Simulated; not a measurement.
**Single-point calculation of SiO₂ (part 2 of 2)**

SiO₂ (48 atoms in the cell); DFT PBE, scalar-relativistic, plane waves, PAW, no spin polarisation; cutoff 420 eV, 2×2×2 k-mesh, Gaussian smearing of 0.05 eV. The structure derives from an entry of the Crystallography Open Database.

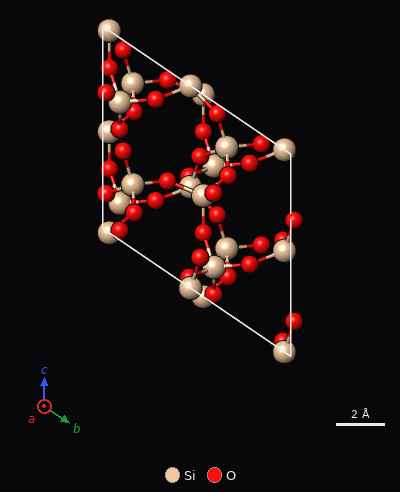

Figure 1. The structure as given in the input (ball-and-stick view of the cell of the calculation, along the a axis). An atom can appear more than once, as a periodic image.

Output, continued:
```
  atom  47  O      0.00797650     0.05421933     0.19467233
  atom  48  O      0.00797650     0.05421933     0.19467233
  max |Σ_I F_I| component: 1.67e-16 eV/Å
--- Band table (eV) ---
  k-point 0: bands = ["-17.2694", "-16.7738", "-16.7738", "-16.7738", "-16.7738", "-16.3116", "-16.3116", "-16.2887", "-16.2887", "-16.2636", "-16.2636", "-15.8009", "-15.8009", "-15.8009", "-15.8009", "-15.1905", "-15.1905", "-15.1528", "-15.1528", "-15.1349", "-15.1324", "-15.1324", "-15.1273", "-15.1273", "-15.1273", "-15.1273", "-15.1273", "-15.1273", "-15.1273", "-15.1273", "-15.1177", "-15.1026", "-7.0093", "-6.0252", "-6.0252", "-6.0252", "-6.0252", "-5.1733", "-5.1733", "-5.0004", "-5.0004", "-4.9247", "-4.9247", "-3.8753", "-3.8753", "-3.8753", "-3.8753", "-3.4982", "-3.3935", "-3.3935", "-3.0775", "-3.0775", "-3.0775", "-3.0775", "-2.9835", "-2.9835", "-2.9835", "-2.9835", "-2.8603", "-2.6963", "-2.6963", "-2.6851", "-2.4882", "-2.4882", "-1.0644", "-1.0644", "-1.0644", "-1.0644", "-0.9917", "-0.9917", "-0.8570", "-0.8220", "-0.8220", "-0.7226", "-0.7226", "-0.3194", "-0.3194", "-0.2779", "-0.2779", "-0.2779", "-0.2779", "-0.1914", "-0.0200", "-0.0119", "-0.0119", "-0.0119", "-0.0119", "0.0458", "0.0458", "0.2406", "0.2406", "0.2406", "0.2406", "0.4262", "0.5673", "0.5856", "0.5856", "0.6920", "0.6920", "0.6920", "0.6920", "0.6982", "0.9122", "0.9122", "0.9345", "0.9345", "0.9699", "0.9699", "1.0477", "1.0477", "1.0477", "1.0477", "1.3312", "1.3312", "1.3312", "1.3312", "1.3895", "1.6464", "1.6464", "1.7336", "1.7336", "1.7548", "1.7548", "1.9987", "1.9987", "1.9987", "1.9987", "2.2295", "7.9342", "10.3776", "10.3776", "10.3776", "10.3776", "10.8070", "10.8070", "10.9286", "10.9286", "11.0292", "11.0292", "11.4528", "11.4528", "11.4528", "11.4528", "11.6841", "11.8060", "11.8060", "11.8462", "11.8462"]
  k-point 1: bands = ["-16.9953", "-16.9953", "-16.7864", "-16.7864", "-16.7864", "-16.7864", "-16.2982", "-16.2982", "-16.2746", "-16.2746", "-15.7547", "-15.7547", "-15.7547", "-15.7547", "-15.4961", "-15.4961", "-15.1663", "-15.1663", "-15.1663", "-15.1663", "-15.1653", "-15.1653", "-15.1609", "-15.1609", "-15.1379", "-15.1379", "-15.1287", "-15.1287", "-15.1241", "-15.1241", "-15.1241", "-15.1241", "-6.4208", "-6.4208", "-5.9759", "-5.9759", "-5.9759", "-5.9759", "-5.0152", "-5.0152", "-4.9403", "-4.9403", "-4.0822", "-4.0822", "-4.0822", "-4.0822", "-3.8799", "-3.8799", "-3.1723", "-3.1723", "-3.0138", "-3.0138", "-3.0138", "-3.0138", "-2.9785", "-2.9785", "-2.8809", "-2.8809", "-2.8809", "-2.8809", "-2.8403", "-2.8403", "-2.6571", "-2.6571", "-1.0550", "-1.0550", "-0.9393", "-0.9393", "-0.9393", "-0.9393", "-0.8828", "-0.8828", "-0.7371", "-0.7371", "-0.4603", "-0.4603", "-0.4603", "-0.4603", "-0.1305", "-0.1305", "-0.1305", "-0.1305", "-0.1257", "-0.1257", "-0.0896", "-0.0896", "0.0359", "0.0359", "0.2996", "0.2996", "0.3842", "0.3842", "0.5239", "0.5239", "0.5293", "0.5293", "0.5293", "0.5293", "0.7116", "0.7116", "0.7116", "0.7116", "0.7625", "0.7625", "0.9388", "0.9388", "0.9388", "0.9388", "1.0641", "1.0641", "1.2793", "1.2793", "1.3359", "1.3359", "1.3604", "1.3604", "1.3604", "1.3604", "1.5629", "1.5629", "1.6650", "1.6650", "1.9347", "1.9347", "1.9347", "1.9347", "1.9672", "1.9672", "9.2205", "9.2205", "10.0815", "10.0815", "10.0815", "10.0815", "10.7919", "10.7919", "11.1501", "11.1501", "11.3579", "11.3579", "11.6942", "11.6942", "11.7780", "11.7780", "11.7780", "11.7780", "12.0064", "12.0064"]
  k-point 2: bands = ["-17.0711", "-17.0711", "-16.6413", "-16.6413", "-16.6413", "-16.6413", "-16.6405", "-16.6405", "-15.9213", "-15.9213", "-15.9197", "-15.9197", "-15.9197", "-15.9197", "-15.4143", "-15.4143", "-15.1711", "-15.1711", "-15.1711", "-15.1711", "-15.1544", "-15.1544", "-15.1434", "-15.1434", "-15.1434", "-15.1434", "-15.1285", "-15.1285", "-15.1238", "-15.1238", "-15.1127", "-15.1127", "-6.5720", "-6.5720", "-5.7309", "-5.7309", "-5.7309", "-5.7309", "-5.6569", "-5.6569", "-4.3515", "-4.3515", "-4.3515", "-4.3515", "-4.2527", "-4.2527", "-3.6364", "-3.6364", "-3.2422", "-3.2422", "-3.2205", "-3.2205", "-3.0041", "-3.0041", "-2.8900", "-2.8900", "-2.8900", "-2.8900", "-2.7786", "-2.7786", "-2.7271", "-2.7271", "-2.7271", "-2.7271", "-1.0527", "-1.0527", "-0.9967", "-0.9967", "-0.9967", "-0.9967", "-0.6875", "-0.6875", "-0.5799", "-0.5799", "-0.5799", "-0.5799", "-0.5709", "-0.5709", "-0.2978", "-0.2978", "-0.1517", "-0.1517", "-0.1517", "-0.1517", "0.0007", "0.0007", "0.1798", "0.1798", "0.3032", "0.3032", "0.3093", "0.3093", "0.3093", "0.3093", "0.5074", "0.5074", "0.6360", "0.6360", "0.6684", "0.6684", "0.6684", "0.6684", "0.7742", "0.7742", "0.8582", "0.8582", "1.0977", "1.0977", "1.0977", "1.0977", "1.1937", "1.1937", "1.4103", "1.4103", "1.4553", "1.4553", "1.4553", "1.4553", "1.5432", "1.5432", "1.6477", "1.6477", "1.8623", "1.8623", "1.8623", "1.8623", "2.0674", "2.0674", "8.9415", "8.9415", "10.5065", "10.5065", "10.5065", "10.5065", "10.6136", "10.6136", "11.2298", "11.2298", "11.2298", "11.2298", "11.2487", "11.2487", "11.7344", "11.7344", "11.8046", "11.8046", "12.0438", "12.0438"]
  k-point 3: bands = ["-16.9928", "-16.9928", "-16.7884", "-16.7884", "-16.7884", "-16.7884", "-16.2840", "-16.2840", "-16.2840", "-16.2840", "-15.7599", "-15.7599", "-15.7599", "-15.7599", "-15.4897", "-15.4897", "-15.1774", "-15.1774", "-15.1774", "-15.1774", "-15.1578", "-15.1578", "-15.1578", "-15.1578", "-15.1288", "-15.1288", "-15.1284", "-15.1284", "-15.1224", "-15.1224", "-15.1224", "-15.1224", "-6.3468", "-6.3468", "-6.0099", "-6.0099", "-6.0099", "-6.0099", "-5.0516", "-5.0516", "-5.0516", "-5.0516", "-3.9772", "-3.9772", "-3.9772", "-3.9772", "-3.8087", "-3.8087", "-3.2370", "-3.2370", "-3.1543", "-3.1543", "-3.1543", "-3.1543", "-3.0007", "-3.0007", "-2.8552", "-2.8552", "-2.8552", "-2.8552", "-2.6539", "-2.6539", "-2.6539", "-2.6539", "-0.9032", "-0.9032", "-0.9032", "-0.9032", "-0.8535", "-0.8535", "-0.8535", "-0.8535", "-0.6836", "-0.6836", "-0.5259", "-0.5259", "-0.5259", "-0.5259", "-0.3867", "-0.3867", "-0.0843", "-0.0843", "-0.0843", "-0.0843", "0.0623", "0.0623", "0.0623", "0.0623", "0.1361", "0.1361", "0.1907", "0.1907", "0.1907", "0.1907", "0.5025", "0.5025", "0.5148", "0.5148", "0.7346", "0.7346", "0.7346", "0.7346", "0.8678", "0.8678", "0.8678", "0.8678", "1.0737", "1.0737", "1.2639", "1.2639", "1.2639", "1.2639", "1.5055", "1.5055", "1.5055", "1.5055", "1.5056", "1.5056", "1.6939", "1.6939", "1.6939", "1.6939", "1.7273", "1.7273", "1.7273", "1.7273", "1.8167", "1.8167", "9.3365", "9.3365", "10.0574", "10.0574", "10.0574", "10.0574", "11.2890", "11.2890", "11.2890", "11.2890", "11.4018", "11.4018", "11.4018", "11.4018", "11.4387", "11.4387", "11.9292", "11.9292", "11.9292", "11.9292"]
```

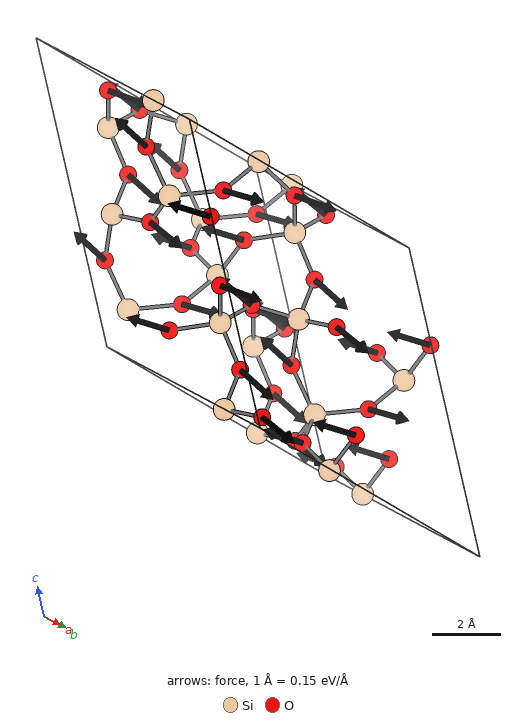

Figure 2. Forces on the atoms as black arrows (ball-and-stick view of the cell of the calculation, seen at an oblique angle). The largest act on all 32 O atoms (0.20 eV/Å). Atoms are counted from 1 in the order of the input and aren't labelled in the picture. The geometry is not a stationary point of this energy.

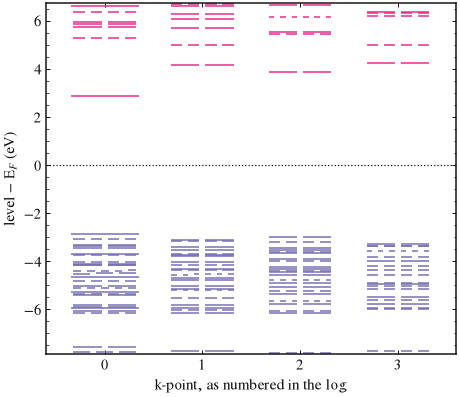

Figure 3. Kohn–Sham levels near the Fermi level (dotted) at the few k-points that the log prints; levels within 0.02 eV of each other stand side by side. Among these points the highest filled and lowest empty levels are 5.70 eV apart, which is the gap on the mesh.

Key numbers:

- outcome: converged
- space group (tolerance 0.01 Å): P4₃2₁2 (96)
- electrons treated: 256
- free energy: −28384.4422 eV
- Fermi energy: 5.082 eV
- gap on the k-point mesh: 5.70 eV
- largest force (length of the vector): 0.202 eV/Å
- hardware: 4 threads of Arm Neoverse N1, 98 GiB of memory available, shared host
- wall time: 12 s (CPU time 46 s)
- peak memory: 2.2 GiB

Remarks:

Warnings of the run: the structure was made exactly symmetric.
